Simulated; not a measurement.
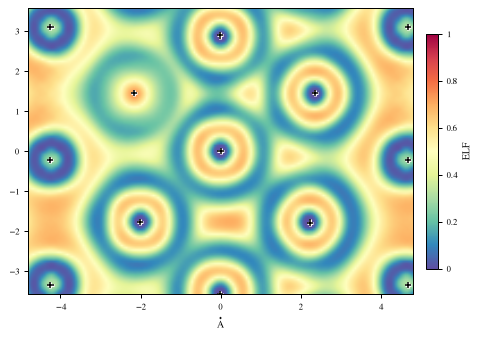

The electron localisation function on a plane through atoms (crosses mark nuclei in the plane).

All numbers below come from DFT PBE, scalar-relativistic, plane waves, PAW.

Candidates:
A. ZnS, a = 3.85 Å, b = 3.85 Å, c = 6.31 Å, α = 90.00°, β = 90.00°, γ = 120.00°. Space group P6₃mc.
B. Ti11Al4Ni, a = 9.05 Å, b = 8.94 Å, c = 6.46 Å, α = 89.99°, β = 90.32°, γ = 90.12°. Space group P1; a generated structure, not necessarily the stable one; computed without spin polarisation.
C. GeSbTe3, a = 4.15 Å, b = 4.15 Å, c = 31.20 Å, α = 90.00°, β = 90.00°, γ = 120.00°. Space group R3m; a structure from a database of computed crystals, not necessarily the ambient phase; computed without spin polarisation.

Which system is this?

Candidate B: Ti11Al4Ni on the (100) plane of the standardised cell, which holds Al, Ti and Ni. Ti–Ni (2.60 Å): the ELF is about 0.25 at the midpoint (no shared electron pair shows on this line). Al–Ni (2.67 Å): the ELF is about 0.40 at the midpoint.

Of two of the runs behind this (PBE single point; inputs of 4 to 16 atoms), the shorter took 1.7 s of wall time and the longer 36 s, on 4 threads of AMD EPYC 7R43 (Zen 3) or Intel Xeon Platinum 8488C (Sapphire Rapids). The hosts were shared, so the times are rough. The program was a development build.
